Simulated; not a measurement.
System: CaNi₂, space group Fd-3m (No. 227).

Starting cell:
```
CELL_PARAMETERS angstrom
0.00000 3.55751 3.55751
3.55751 0.00000 3.55751
3.55751 3.55751 0.00000
ATOMIC_POSITIONS crystal
Ca 0.00000 0.00000 0.00000
Ca 0.25000 0.25000 0.25000
Ni 0.62500 0.62500 0.62500
Ni 0.12500 0.62500 0.62500
Ni 0.62500 0.12500 0.62500
Ni 0.62500 0.62500 0.12500
```

One of the inputs:
```
crystal:
  lattice:
    - [0.0, 3.5927342028, 3.5927342028]
    - [3.5927342028, 0.0, 3.5927342028]
    - [3.5927342028, 3.5927342028, 0.0]
  atoms:
    - { symbol: Ca, position: [0.0, 0.0, 0.0] }
    - { symbol: Ca, position: [0.25, 0.25, 0.25] }
    - { symbol: Ni, position: [0.625, 0.625, 0.625] }
    - { symbol: Ni, position: [0.125, 0.625, 0.625] }
    - { symbol: Ni, position: [0.625, 0.125, 0.625] }
    - { symbol: Ni, position: [0.625, 0.625, 0.125] }
basis:
  ecutwfc: 500
kpoints:
  mp_grid: { grid: [10, 10, 10] }
hamiltonian:
  xc: r2scan
scf:
  occupations: { method: gaussian, width: 0.1 }
output:
  forces: true
  stress: true
  eigenvalues: true
```

Command:
```bash
dft run input.yaml --threads 2 --pin off --max-ram 5120MiB --backend cpu --events-out ev --progress --plain --runs-dir out
```

Computed with an electronic-structure code: third-order Birch-Murnaghan fit to density functional energies at scaled volumes of the given relaxed cell, shape and atoms relaxed at each volume (as far as symmetry leaves them free); energies count from the fitted minimum; plane waves with PAW datasets, Γ-centred k mesh. Level: r2SCAN, no spin polarisation.

wave cutoff 500 eV; k mesh 10×10×10; occupations Gaussian; smearing width 0.1 eV.

Describe the result: the energy above the minimum and pressure against volume. The volume takes the values 14.107, 14.558, 15.008, 15.458, 15.908 Å³/atom.

A third-order Birch–Murnaghan fit gives V0 = 15.00 Å³/atom, B0 = 102 GPa and B′ = 4.4. The energy above the minimum is 19.1 meV/atom at volume 14.107 Å³/atom and 15.7 meV/atom at 15.908 Å³/atom; the lowest computed point is at volume 15.008 Å³/atom (0.0 meV/atom), and no other minimum shows among the points. The pressure falls from 7.23 GPa at volume 14.107 Å³/atom to −5.24 GPa at 15.908 Å³/atom, and changes sign near 15.01 Å³/atom. The solid is metallic at every point.

| volume (Å³/atom) | energy above the minimum (meV/atom) | pressure (GPa) |
| --- | --- | --- |
| 14.107 | 19.1 | 7.23 |
| 14.558 | 4.5 | 3.32 |
| 15.008 | 0.0 | 0.00 |
| 15.458 | 4.2 | −2.83 |
| 15.908 | 15.7 | −5.24 |

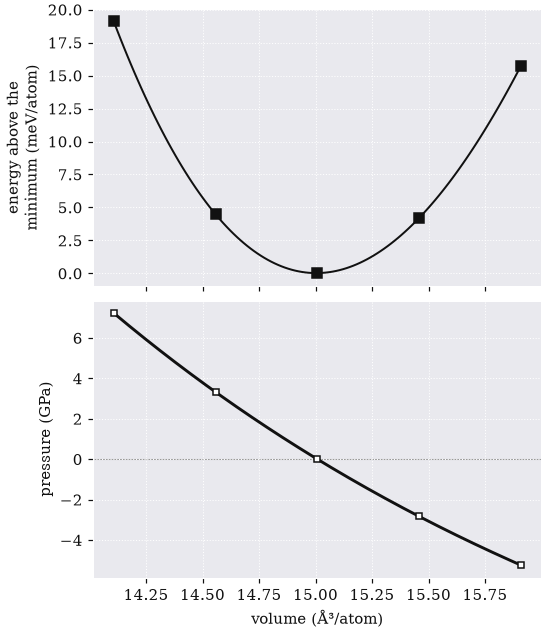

Caveats: no spin polarisation, a magnetic state may lie lower.

Wall times with 6 atoms in the input, where recorded: r2SCAN single point (4 runs), 18 to 22 s each; r2SCAN cell relaxation, 83 s. They ran on 2 threads of Arm Neoverse V1. Each time covers all that its run computed. The hosts were shared, and the program was a development build.
